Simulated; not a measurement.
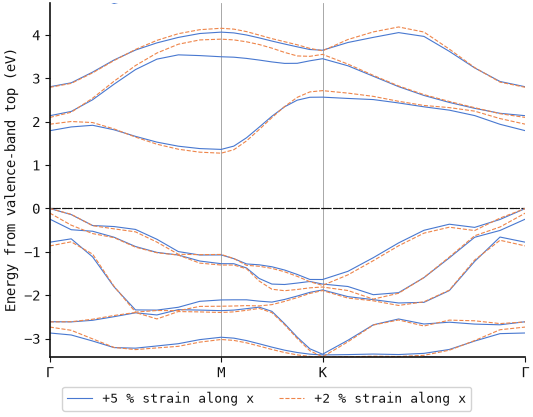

Band structures of HfS₂ (slab), 3 atoms in the cell, in two conditions, on a common k axis. Each is counted from its own valence-band top. Level of theory: DFT PBE+D3(BJ), scalar-relativistic, plane waves, PAW, no spin polarisation.

What does the change do to the gap?

With +5 % strain along x the gap along the path is 1.36 eV, indirect; with +2 % strain along x the gap along the path is 1.27 eV, indirect. The change is −0.09 eV from the first to the second.

Spin-orbit coupling is left out, which matters for Hf.

Of two timed runs behind this (PBE+D3(BJ) relaxation), the shorter took 3.1 min of wall time and the longer 4.6 min, on one thread of Intel Xeon at 2.5 GHz (Skylake/Cascade Lake). Shared hosts; development build.
